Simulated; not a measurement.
## What a change does: single-point calculation on ZnS

System: ZnS (F-43m, 4 atoms in the cell).
Method of the first run: DFT PBE, scalar-relativistic, plane waves, PAW, no spin polarisation.

The structure derives from a Materials Project entry. Text and figures count atoms from 1; the logs count them from 0 in places.

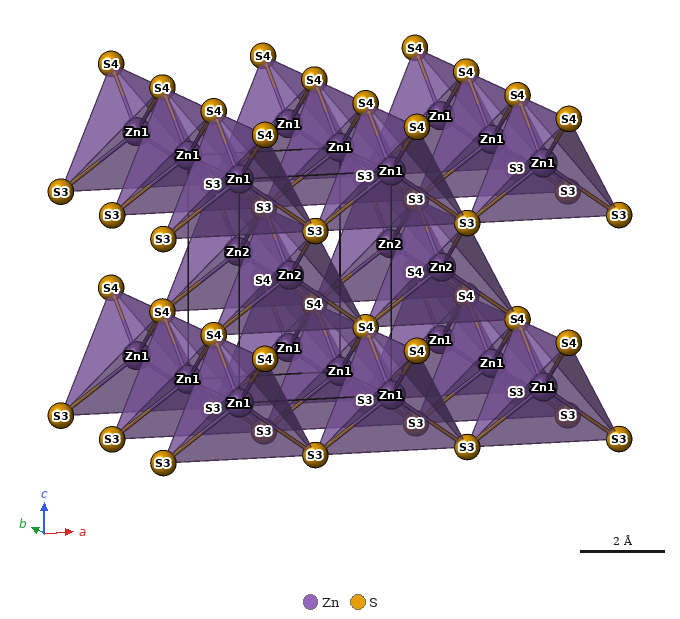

Figure 1. The input geometry (polyhedral view of the cell of the calculation, repeated 2 × 2 × 1, seen slightly off an axis; polyhedra are completed across the faces of the cell; atoms are numbered from 1 in the order of the input).

**Input file, the first run**
```yaml
crystal:
  lattice:
    - [2.7211544115, 2.7211544115, 0.0]
    - [-2.7211544115, 2.7211544115, 0.0]
    - [0.0, 0.0, 5.4423088229]
  atoms:
    - { symbol: Zn, position: [0.0, 0.0, 0.0] }
    - { symbol: Zn, position: [0.5, 0.5, 0.5] }
    - { symbol: S, position: [0.5, 0.0, 0.75] }
    - { symbol: S, position: [0.0, 0.5, 0.25] }
basis:
  ecutwfc: 420
kpoints:
  mp_grid: { grid: [8, 8, 6] }
  band_path: { path: [VBM, CBM], npoints: 2 }
hamiltonian:
  xc: pbe
scf:
  occupations: { method: gaussian, width: 0.02 }
output:
  forces: true
  stress: true
  eigenvalues: true
checkpoint:
  read: start.run
  write: ck
  compress: false
  write_wavefunctions: false
  write_every: 100000
```

Hardware: 1 thread of an Arm (aarch64) CPU, shared host.

**Output, shortened to warnings, some set-up lines, iterations and results (the first run)**
```
Basis set: ecut = 420 eV, 1539 PW (Γ), exchange–correlation on 54×54×80 points (8 copies of the dense FFT grid, shifted against one another)
Symmetry: 16 space group operations
k-points: 60 of 384 (time reversal used)
Initial density: read from a saved state, or passed on in memory by an earlier SCF of this step, an earlier step, the calling program or the single point that the run made first
[...]
SCF iter   1: F=—  HF=-8445.468707 eV  |F-HF|=—  |Δ(HF+E_count)|=         —  Δρ=1.12e-5  dr2=9.39e-8  ethr=1.45e-7  ⟨swp⟩=3.0  Hψ=9951  notcnv=0
SCF iter   2: F=-8445.468707 eV  HF=-8445.468707 eV  |F-HF|=6.15e-8  |Δ(HF+E_count)|=   6.97e-8  Δρ=5.98e-6  dr2=4.50e-8  ethr=2.61e-10  ⟨swp⟩=5.8  Hψ=5748  notcnv=0
SCF 1 converged in 2 iterations: F = -8445.468707 eV  dr2 = 4.50e-8
NSCF: frozen V_eff on 40 k-points
NSCF: frozen V_eff on 40 k-points
NSCF: frozen V_eff on 40 k-points
NSCF: frozen V_eff on 17 k-points
NSCF: frozen V_eff on 7 k-points
NSCF: frozen V_eff on 5 k-points
NSCF: frozen V_eff on 5 k-points
NSCF: frozen V_eff on 5 k-points
NSCF: frozen V_eff on 5 k-points
NSCF: frozen V_eff on 5 k-points
NSCF: frozen V_eff on 3 k-points
SCF converged after 2 iterations
Free energy (F): -8445.468707 eV
Harris-Foulkes:  -8445.468707 eV  (|F-HF|=6.15e-8)
Internal energy: -8445.468707 eV  (E = F + TS)
E sigma→0 (E₀):  -8445.468707 eV
Fermi energy:    6.523606 eV
--- Per-component energies (eV) ---
  E_band       = 2.928159
  E_kinetic    = 475.627726
  E_local      = -4109.437648  (includes V_loc(G=0)·N_el)
  E_nonlocal   = 1285.801594
  E_hartree    = 1717.383617
  E_xc         = -468.240924
  E_vxc        = -278.354372  (∫ρ·V_xc dr)
  E_paw        = -4857.489051  (= ΣΔE_a)
  E_vpaw       = -805.482467  (= ΣTr[D̂ρ^β])
  E_aug_tail   = -0.000697  (compensation charges beyond the density's cutoff)
  E_ewald      = -2489.113324
  E_smearing   = -0.000000  (= −TS)
  E_closure    = -0.000000  (closes the sum)
  Σ components = -8445.468707   (vs F -8445.468707, Δ=0.00e0)
--- Forces (eV/Å), atoms counted from 1 ---
  atom   1  Zn    -0.00000000     0.00000000     0.00000000
  atom   2  Zn    -0.00000000     0.00000000     0.00000000
  atom   3  S      0.00000000    -0.00000000    -0.00000000
  atom   4  S      0.00000000    -0.00000000    -0.00000000
  max |Σ_I F_I| component: 1.76e-17 eV/Å
--- Stress (GPa, compression-positive) ---
        0.050329       0.000000      -0.000000
       -0.000000       0.050329       0.000000
       -0.000000       0.000000       0.047290
  P = ⅓ Tr σ = 0.0493 GPa (0.493 kbar)
```

The input of the second run differs as follows (lines with − go, lines with + come):
```diff
-    - [2.7211544115, 2.7211544115, 0.0]
-    - [-2.7211544115, 2.7211544115, 0.0]
-    - [0.0, 0.0, 5.4423088229]
+    - [2.7483659556, 2.7483659556, 0.0]
+    - [-2.7225062292, 2.7225062292, 0.0]
+    - [0.0, 0.0, 5.4119938382]
-    - { symbol: Zn, position: [0.0, 0.0, 0.0] }
-    - { symbol: Zn, position: [0.5, 0.5, 0.5] }
-    - { symbol: S, position: [0.5, 0.0, 0.75] }
-    - { symbol: S, position: [0.0, 0.5, 0.25] }
+    - { symbol: Zn, position: [0.0, 0.0, -0.0007849774] }
+    - { symbol: Zn, position: [0.5, 0.5, 0.4992150226] }
+    - { symbol: S, position: [0.5, 0.0, 0.7507849774] }
+    - { symbol: S, position: [0.0, 0.5, 0.2507849774] }
```

How does the second run compare with the first run?

With the same functional and potentials, the second run lies 0.5 meV per atom higher. The gap on the mesh goes from 2.02 to 1.97 eV. The pressure goes from 0.05 to −0.29 GPa. The volume per atom goes from 20.15 to 20.25 Å³. The irreducible k-points go from 60 to 100. The plane waves at Γ go from 1539 to 1579.

**Output, shortened to warnings, some set-up lines, iterations and results (the second run)**
```
Basis set: ecut = 420 eV, 1579 PW (Γ), exchange–correlation on 54×54×80 points (8 copies of the dense FFT grid, shifted against one another)
Symmetry: 8 space group operations
k-points: 100 of 384 (time reversal used)
Initial density: read from a saved state, or passed on in memory by an earlier SCF of this step, an earlier step, the calling program or the single point that the run made first
[...]
SCF iter   1: F=—  HF=-8445.466587 eV  |F-HF|=—  |Δ(HF+E_count)|=         —  Δρ=9.58e-7  dr2=3.66e-10  ethr=1.36e-7  ⟨swp⟩=3.0  Hψ=16636  notcnv=0
SCF iter   2: F=-8445.466587 eV  HF=-8445.466587 eV  |F-HF|=5.60e-10  |Δ(HF+E_count)|=   5.21e-9  Δρ=9.15e-7  dr2=3.18e-10  ethr=1.02e-12  ⟨swp⟩=5.6  Hψ=9246  notcnv=0
SCF 1 converged in 2 iterations: F = -8445.466587 eV  dr2 = 3.18e-10
NSCF: frozen V_eff on 64 k-points
NSCF: frozen V_eff on 64 k-points
NSCF: frozen V_eff on 64 k-points
NSCF: frozen V_eff on 41 k-points
NSCF: frozen V_eff on 16 k-points
NSCF: frozen V_eff on 7 k-points
NSCF: frozen V_eff on 7 k-points
NSCF: frozen V_eff on 7 k-points
NSCF: frozen V_eff on 7 k-points
NSCF: frozen V_eff on 7 k-points
NSCF: frozen V_eff on 3 k-points
SCF converged after 2 iterations
Free energy (F): -8445.466587 eV
Harris-Foulkes:  -8445.466587 eV  (|F-HF|=5.60e-10)
Internal energy: -8445.466587 eV  (E = F + TS)
E sigma→0 (E₀):  -8445.466587 eV
Fermi energy:    6.462284 eV
--- Per-component energies (eV) ---
  E_band       = 1.273517
  E_kinetic    = 475.377396
  E_local      = -4115.665572  (includes V_loc(G=0)·N_el)
  E_nonlocal   = 1285.887488
  E_hartree    = 1719.766077
  E_xc         = -468.097967
  E_vxc        = -278.162835  (∫ρ·V_xc dr)
  E_paw        = -4857.603523  (= ΣΔE_a)
  E_vpaw       = -805.695684  (= ΣTr[D̂ρ^β])
  E_aug_tail   = -0.000707  (compensation charges beyond the density's cutoff)
  E_ewald      = -2485.129779
  E_smearing   = -0.000000  (= −TS)
  E_closure    = -0.000000  (closes the sum)
  Σ components = -8445.466587   (vs F -8445.466587, Δ=0.00e0)
--- Forces (eV/Å), atoms counted from 1 ---
  atom   1  Zn     0.00000000    -0.00000000    -0.00001228
  atom   2  Zn     0.00000000    -0.00000000    -0.00001228
  atom   3  S     -0.00000000    -0.00000000     0.00001211
  atom   4  S     -0.00000000    -0.00000000     0.00001211
  max |Σ_I F_I| component: 3.43e-7 eV/Å
--- Stress (GPa, compression-positive) ---
       -0.432601      -0.430833       0.000000
       -0.430833      -0.432601       0.000000
        0.000000       0.000000      -0.000483
  P = ⅓ Tr σ = -0.2886 GPa (-2.886 kbar)
```

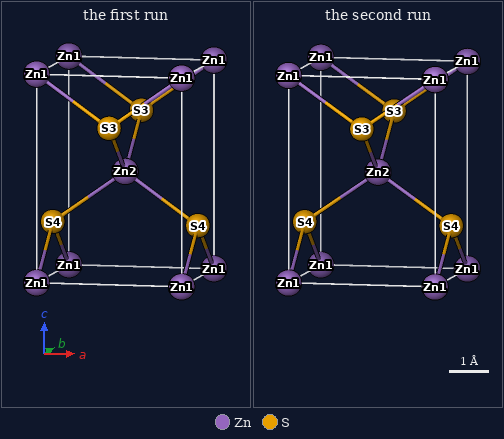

Figure 2. The two input geometries at one scale (ball-and-stick view of the cell of the calculation, seen slightly off an axis). The largest moves relative to the cell, 0.004 Å, are those of Zn1, Zn2, S3 and S4. By element the largest moves are S 0.004 Å, Zn 0.004 Å. (The mean shift of all atoms is removed.) The drawn cell changes as follows: a 3.848 → 3.887 Å (+1.0 %), b 3.848 → 3.850 Å (0.0 %), c 5.442 → 5.412 Å (−0.6 %); the volume changes by +0.5 %. Among the contacts that change: Zn1–S3 2.357 → 2.363 Å.

**The two runs side by side**

| quantity | the first run | the second run |
| --- | --- | --- |
| outcome | converged | converged |
| free energy per atom (eV) | −2111.3672 | −2111.3666 |
| gap on the mesh (eV) | 2.02 | 1.97 |
| pressure (GPa) | 0.05 | −0.29 |
| volume per atom (Å³) | 20.15 | 20.25 |
| largest force (eV/Å) | 0.000 | 0.000 |
| irreducible k-points | 60 | 100 |
| plane waves at Γ | 1539 | 1579 |
| wall time (shared host) | 36 s | 59 s |
